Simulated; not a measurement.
System: ZnO, space group P6_3/mmc, 4 atoms in the cell.

```cif
data_structure
_symmetry_space_group_name_H-M 'P6_3/mmc'
_symmetry_Int_Tables_number 194
_cell_length_a 3.2880
_cell_length_b 3.2880
_cell_length_c 7.1304
_cell_angle_alpha 90.000
_cell_angle_beta 90.000
_cell_angle_gamma 120.000
_cell_volume 66.76
loop_
_atom_site_label
_atom_site_type_symbol
_atom_site_symmetry_multiplicity
_atom_site_Wyckoff_symbol
_atom_site_fract_x
_atom_site_fract_y
_atom_site_fract_z
_atom_site_occupancy
Zn1 Zn 2 b 0.00000 0.00000 0.25000 1
O1 O 2 c 0.66667 0.33333 0.75000 1
```

Level of theory: LDA, built-in PAW, no spin polarisation, no spin-orbit coupling, 9×9×4 k mesh, 420 eV cutoff.

What does the calculation give for the electronic structure? The path is Γ–M–K–Γ–A–L–H–A|L–M|K–H.

The bands leave a gap. The gap along this path is 0.75 eV and direct: both edges lie at Γ. At A the top valence band lies only 0.01 eV lower. Two bands meet at the valence-band top at Γ: it is doubly degenerate (spin aside). The next level lies only 0.01 eV lower. The direct gaps are 0.75 eV at Γ and 1.88 eV at A.

The PAW data sets were made with another functional. LDA, GGA and most meta-GGA functionals understate gaps. The cell is at −8 GPa in this functional. The usual form of ZnO is wurtzite.

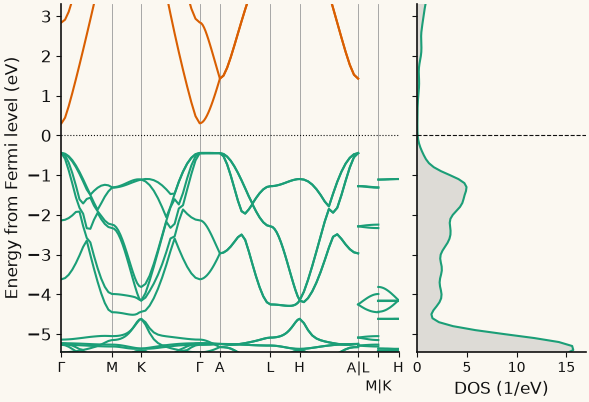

Band structure and density of states. Energies are counted from the Fermi level. The DOS curve is built from the levels of the k mesh with Gaussians 0.55 eV wide, which also blur the band edges; ripples of that width can come from the mesh.

Time and hardware: a run of the LDA band structure behind this (4 atoms in its input) took 9.1 s on one thread of Intel Xeon at 2.3 GHz, with a peak memory of 0.41 GiB. Launch command: `dft run input.yaml --threads 1 --pin off --max-ram 3584MiB --backend cpu --events-out ev --progress --plain --runs-dir out`. The host was shared, so the time is rough. The program was a development build.
